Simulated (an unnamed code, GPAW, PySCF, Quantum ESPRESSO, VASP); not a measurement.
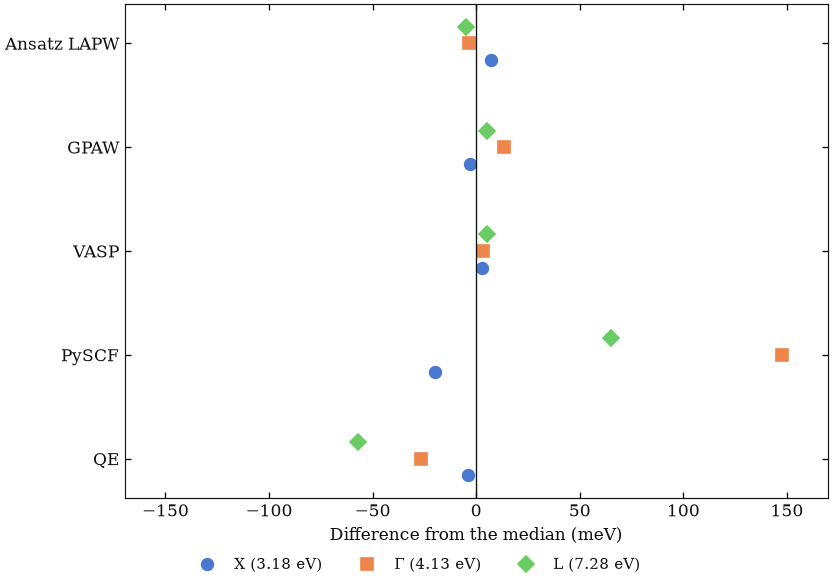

Lowest conduction level at each named k point, counted from the valence-band top at Γ, for zincblende AlN, space group F-43m (No. 216), 2 atoms in the primitive cell; cubic a = 4.368 Å. Five programs ran PBEsol (no spin polarisation, no spin-orbit coupling) on the same cell and 10×10×10 k mesh. The plot shows each result less the median of the plane-wave and all-electron runs, which the legend gives.

### How well do the programs agree?

The plane-wave and all-electron programs (VASP, unnamed-code LAPW, GPAW and Quantum ESPRESSO) agree within 63 meV at these points. PySCF departs by up to +147 meV (at Γ).

```csv
program,kind,valence electrons,X (eV),Γ (eV),L (eV)
Quantum ESPRESSO,plane waves,8,3.180,4.103,7.224
PySCF,local basis,8,3.164,4.277,7.346
VASP,plane waves,8,3.187,4.133,7.286
GPAW,plane waves,8,3.181,4.143,7.286
unnamed-code LAPW,all-electron,–,3.191,4.126,7.276
```

Settings. GBRV 1.5 PBEsol, 612 eV cutoff, Fermi-Dirac smearing of 0.05 eV (Quantum ESPRESSO). DZVP-MOLOPT-SR/GTH-PBE (potentials made for PBE), 10×10×10 k mesh in the self-consistent step, Fermi-Dirac smearing of 0.05 eV (PySCF). VASP PAW PBE potentials, release 64 (Al, N), 520 eV cutoff, Fermi-Dirac smearing of 0.05 eV (VASP 6.6.1). PAW data sets generated in the run's folder for this functional, 800 eV cutoff, Fermi-Dirac smearing of 0.05 eV (GPAW). all-electron LAPW, Fermi-Dirac smearing of 0.05 eV (unnamed code).

LDA, GGA and most meta-GGA functionals understate gaps. The usual form of AlN is wurtzite. VASP: the PAW data sets were made with another functional. PySCF: the potentials were made for another functional. PySCF: the basis of atomic orbitals isn't converged, which shifts gaps and empty levels.

Cost of the runs:

- VASP: started by `mpirun -np 1 vasp_std > vasp.out`.
- unnamed code: 8.7 s of wall time on 1 thread of an Arm Neoverse V2, started by `dft run input.yaml --threads 1 --pin off --max-ram 3072MiB --backend cpu --events-out ev --progress --plain --runs-dir out`.
- GPAW: started by `gpaw-setup -f PBEsol Al N; OMP_NUM_THREADS=1 python run.py`.
- PySCF: started by `OMP_NUM_THREADS=4 python -u run.py > log`.

Each time is that of a single run on a shared host, so it is rough. A run may also have computed things that aren't shown. The unnamed code was a development build. The version of Quantum ESPRESSO was 7.5.
